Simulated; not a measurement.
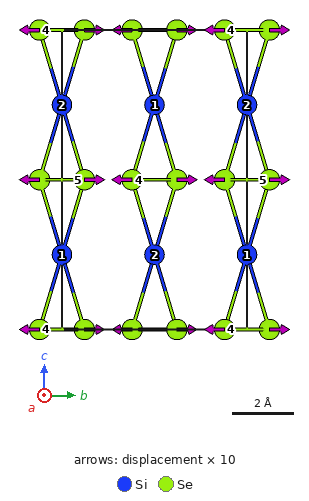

This is a relaxation of a crystal of SiSe2 (built on the SiSe2-type type). The starting structure is drawn; purple arrows show the displacements (the part carried along by the change of the cell is left out), 10 times their true length.

A ball-and-stick model of the conventional cell (2 times the calculation's cell), seen along the a axis. Lengths and directions refer to the drawn axes.

Computed with an electronic-structure code, DFT PBEsol, scalar-relativistic, plane waves, PAW.

Input
```yaml
crystal:
  lattice:
    - [-2.9087361112, 3.0450831164, 4.9286917439]
    - [2.9087361112, -3.0450831164, 4.9286917439]
    - [2.9087361112, 3.0450831164, -4.9286917439]
  atoms:
    - { symbol: Si, position: [0.25, 0.25, 0.0] }
    - { symbol: Si, position: [0.75, 0.75, 0.0] }
    - { symbol: Se, position: [0.121, 0.798, 0.919] }
    - { symbol: Se, position: [0.879, 0.202, 0.081] }
    - { symbol: Se, position: [0.621, 0.702, 0.323] }
    - { symbol: Se, position: [0.379, 0.298, 0.677] }
basis:
  ecutwfc: 420
  ecutrho_ratio: 4
kpoints:
  mp_grid: { grid: [8, 8, 8] }
hamiltonian:
  xc: pbesol
scf:
  occupations: { method: gaussian, width: 0.05 }
output:
  forces: true
  stress: true
  eigenvalues: true
relax:
  f_tol: 0.01
  max_steps: 60
  cell: { stress_tol: 0.04 }
```

Command:
```bash
dft run input.yaml --threads 4 --pin off --max-ram 7168MiB --backend cpu --events-out ev --progress --plain --runs-dir out
```

**Describe the change and its energy.**

The largest moves relative to the cell, 0.072 Å, are those of Se3, Se4, Se5 and Se6. Se5 goes along [1 3 0]. Si stays in place. Cell: a 5.817 → 6.315 Å (+8.5 %), b 6.090 → 9.282 Å (+52.4 %), c 9.857 → 5.857 Å (−40.6 %). Volume −1.7 %. Some distances before and after: Si1–Si2 4.929 → 2.928 Å, Se3–Se5 3.096 → 4.676 Å, Se3–Se4 2.774 → 3.519 Å, Se3–Se6 3.306 → 3.881 Å. Among the angles between lasting bonds that change: Si1–Se3–Si2 121.3° → 79.5°, Se3–Si1–Se4 58.7° → 100.5°, Se3–Si1–Se5 149.8° → 117.2°. The space group stays Ibam (No. 72). The energy falls by 7.008 eV per cell of the calculation in 32 accepted moves (36 points after the start). Largest force component: 0.73 eV/Å at the start, 0.00044 eV/Å at the end. The pressure goes from −6.30 to 0.00 GPa. The line search rejected the trial step at point 16 of the run. The SCF was repeated 3 times at an unchanged geometry on a basis and grid sized afresh for the cell, which shifted the energy by 0.111 eV per cell of the calculation at most. The run took 13 min on 4 threads of Arm Neoverse N1, with other jobs on the host, peak memory 0.9 GiB.
